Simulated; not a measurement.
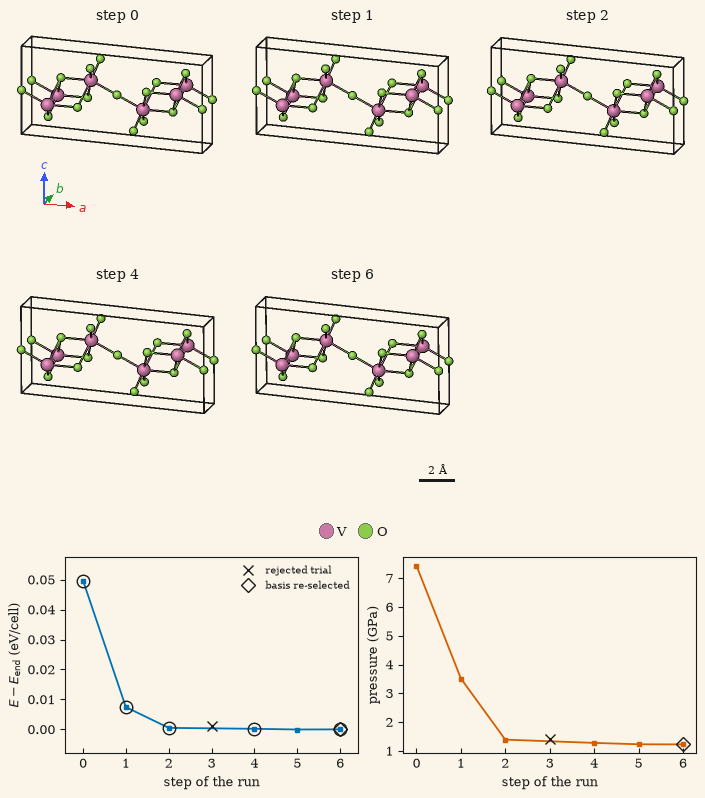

Frames of a relaxation of solid V₂O₅ (set up in C2/m), marked on the history of the run. The picture is a ball-and-stick view of the conventional cell (2 times the calculation's cell), seen slightly off an axis. Lengths and directions refer to the drawn axes.

Case: volume × 0.94, shape and atoms relaxed.

Method: DFT r2SCAN, scalar-relativistic, plane waves, PAW.

Input
```yaml
crystal:
  lattice:
    - [5.4464811055, -1.4201004143, 0.1614797757]
    - [5.4464811055, 1.4201004143, 0.1614797757]
    - [-0.4875932049, 0.0, 5.2714581309]
  atoms:
    - { symbol: V, position: [0.1437963188, 0.1437963188, 0.3652299575] }
    - { symbol: V, position: [0.8562036812, 0.8562036812, 0.6347700425] }
    - { symbol: O, position: [0.0, 0.0, 0.5] }
    - { symbol: O, position: [0.6198764362, 0.6198764362, 0.1712611928] }
    - { symbol: O, position: [0.3801235638, 0.3801235638, 0.8287388072] }
    - { symbol: O, position: [0.3098431003, 0.3098431003, 0.3724532156] }
    - { symbol: O, position: [0.6901568997, 0.6901568997, 0.6275467844] }
basis:
  ecutwfc: 500
kpoints:
  mp_grid: { grid: [10, 10, 6] }
hamiltonian:
  xc: r2scan
scf:
  occupations: { method: gaussian, width: 0.02 }
output:
  forces: true
  stress: true
  eigenvalues: true
relax:
  adjacent_minimum: "off"
  f_tol: 0.01
  max_steps: 30
  cell: { stress_tol: 0.1, fix: [volume] }
```

Launched with:
```bash
dft run input.yaml --threads 2 --pin off --max-ram 5120MiB --backend cpu --events-out ev --progress --plain --runs-dir out
```

What happens along the run?

Answer. The largest moves relative to the cell, 0.057 Å, are those of O4 and O5. O4 goes along [−1 0 −3]. Largest moves by element: O 0.057 Å, V 0.021 Å. The drawn cell changes at constant volume: a 10.898 → 11.018 Å (+1.1 %), b 2.840 → 2.863 Å (+0.8 %), c 5.294 → 5.201 Å (−1.8 %), β 93.6° → 94.7°. Among the contacts that change: V1–V2 3.000 → 3.027 Å, V1–V1 2.840 → 2.863 Å, V1–O6 1.808 → 1.828 Å, V1–O3 1.762 → 1.780 Å. The space group stays C2/m (No. 12). Over 4 accepted moves (6 points after the start) the energy falls by 49.7 meV per cell of the calculation. The largest force component goes from 0.65 to 0.0085 eV/Å. The pressure goes from 7.44 to 1.22 GPa. The line search rejected the trial step at point 3 of the run, counted from 0. The SCF was repeated once at an unchanged geometry on a basis and grid sized afresh for the cell, which shifted the energy by less than 0.05 meV per cell of the calculation at most. Cost: 3 min on 2 threads of Arm Neoverse V2, on a shared host, peak memory 1.1 GiB. Energy changes below include the shifts from bases selected anew. From step 0 to 1: O atoms move most (0.03 Å), energy −42.3 meV per cell of the calculation. From step 1 to 2: O atoms move most (0.02 Å), energy −6.9 meV per cell of the calculation. From step 2 to 4: energy −0.3 meV per cell of the calculation. From step 4 to 6: energy −0.2 meV per cell of the calculation.
